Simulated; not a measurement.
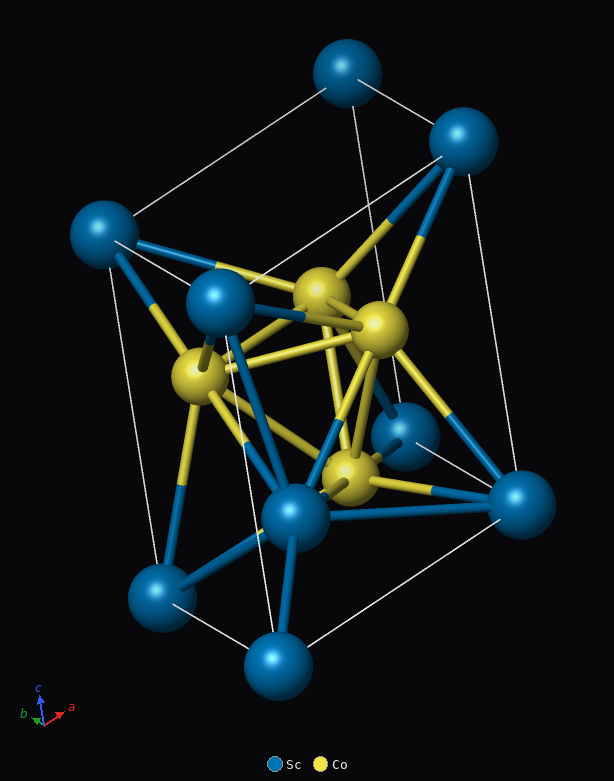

We look at a ball-and-stick model of the crystal slightly off an axis. Lines trace the edges of the simulation cell.

```yaml
crystal:
  lattice:
    - [0.00000, 3.40615, 3.40615]
    - [3.40615, 0.00000, 3.40615]
    - [3.40615, 3.40615, 0.00000]
  atoms:
    - { symbol: Sc, position: [0.00000, 0.00000, 0.00000] }
    - { symbol: Sc, position: [0.25000, 0.25000, 0.25000] }
    - { symbol: Co, position: [0.62500, 0.62500, 0.62500] }
    - { symbol: Co, position: [0.12500, 0.62500, 0.62500] }
    - { symbol: Co, position: [0.62500, 0.62500, 0.12500] }
    - { symbol: Co, position: [0.62500, 0.12500, 0.62500] }
```

Electronic-structure method: DFT, PAW plane waves, PBE. Parameters: E_cut = 420 eV, k-mesh 7×7×7, Gaussian smearing of 0.014 eV, no spin polarisation (a spin-restricted run, not always the ground state).

State the Bader charges by element.

Sc +1.39 e; Co -0.70 e.

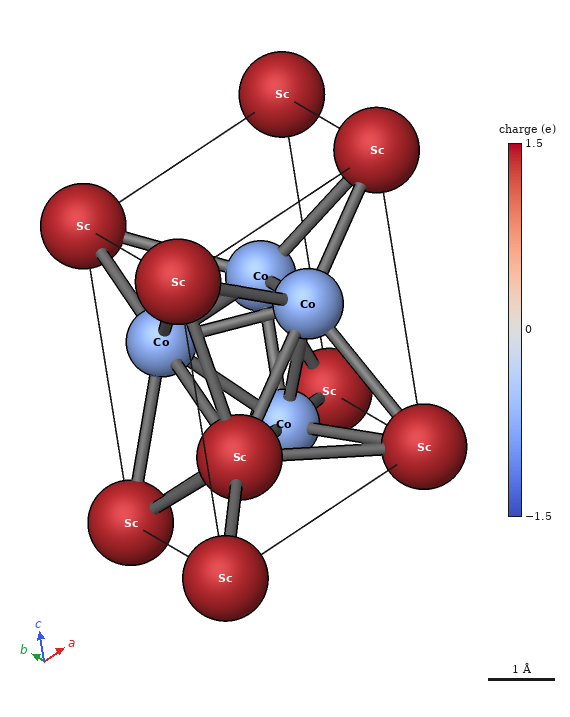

The atoms coloured by those charges.

Note that this is a structure as deposited in the Crystallography Open Database, scaled to 96.7 % of the listed volume, and that it hasn't been relaxed. It was the input of a calculation with the program.

Run time: the run behind this (6 atoms in its input) took 37 s of wall time on one thread (processor not recorded). The program was a development build.
